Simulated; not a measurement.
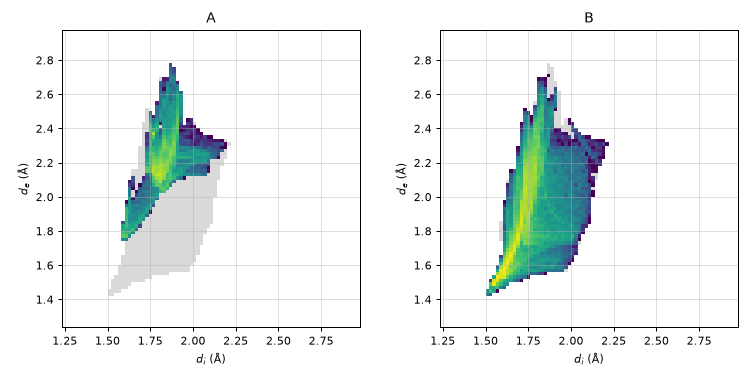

Fingerprint plots of the Hirshfeld surface computed for one SiS₄ unit (covalently bonded non-metal atoms) in Sr$_{2}$SiS$_{4}$ (P2_1/m, No. 11), each panel colouring one kind of contact over the whole plot in grey. The kinds are S···S, S···Sr, in shuffled order.

The surface is where the fragment's share of the procrystal density (the sum of the densities of spherically averaged neutral Hartree-Fock atoms) equals one half. d_i and d_e are the distances from the surface to the nearest nucleus inside and outside. From Rb on the atoms have core potentials, so only their outer electrons count.

Source of the atomic positions: the end point of a relaxation with DFT, r2SCAN, plane waves, PAW.

```cif
data_structure
_symmetry_space_group_name_H-M 'P2_1/m'
_symmetry_Int_Tables_number 11
_cell_length_a 6.6022
_cell_length_b 6.6593
_cell_length_c 8.2592
_cell_angle_alpha 90.000
_cell_angle_beta 108.235
_cell_angle_gamma 90.000
_cell_volume 344.89
loop_
_atom_site_label
_atom_site_type_symbol
_atom_site_symmetry_multiplicity
_atom_site_Wyckoff_symbol
_atom_site_fract_x
_atom_site_fract_y
_atom_site_fract_z
_atom_site_occupancy
Sr1 Sr 2 e 0.28383 0.75000 0.95176 1
Sr2 Sr 2 e 0.22508 0.75000 0.42941 1
Si1 Si 2 e 0.72115 0.75000 0.79675 1
S1 S 2 e 0.88653 0.75000 0.06189 1
S2 S 2 e 0.91724 0.75000 0.63554 1
S3 S 4 f 0.51011 0.50164 0.73711 1
```

Which panel shows which contact, and what share of the surface does each take?

Answer. A: S···S, 26 % of the area, smallest d_i + d_e about 3.4 Å. B: S···Sr, 70 % of the area, smallest d_i + d_e about 3.0 Å.

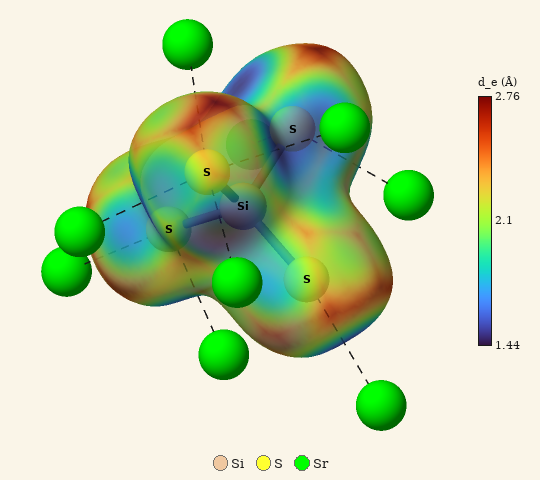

Hirshfeld surface computed for one SiS₄ unit (covalently bonded non-metal atoms) in Sr₂SiS₄ (P2_1/m), coloured by d_e. Dashed lines lead to the closest neighbours outside.

Time and hardware: the r2SCAN relaxation behind this (14 atoms in its input) took 26 s (wall time) on one NVIDIA H100 GPU, with 2 threads of AMD EPYC 7R13 (Zen 3). The host was shared with other jobs. The program was a development build.
